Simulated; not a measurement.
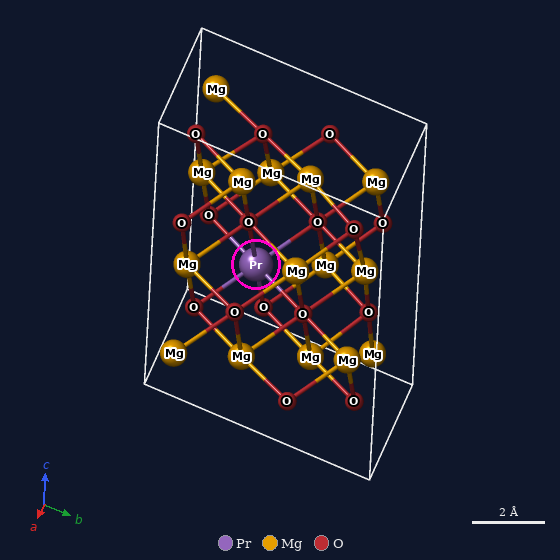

The image is a ball-and-stick drawing of a crystal, viewed from a general direction. Lines trace the edges of the supercell. The host is MgO, in a cell of 32 sites, and the cell carries a charge of +2. A ring marks the defect's site.

**Describe the defect.**

Praseodymium on a magnesium site (a substitutional impurity). It is bonded to six O in an octahedral arrangement at about 2.2 Å.

The atoms were relaxed in the host's cell with DFT PBE+U, scalar-relativistic, plane waves, PAW.

Time and hardware: a run of the PBE+U relaxation behind this (32 atoms in its input) took 57 s of wall time on 8 threads of Arm Neoverse V2, with a peak memory of 1.5 GiB. The machine was shared, and the program was a development build.
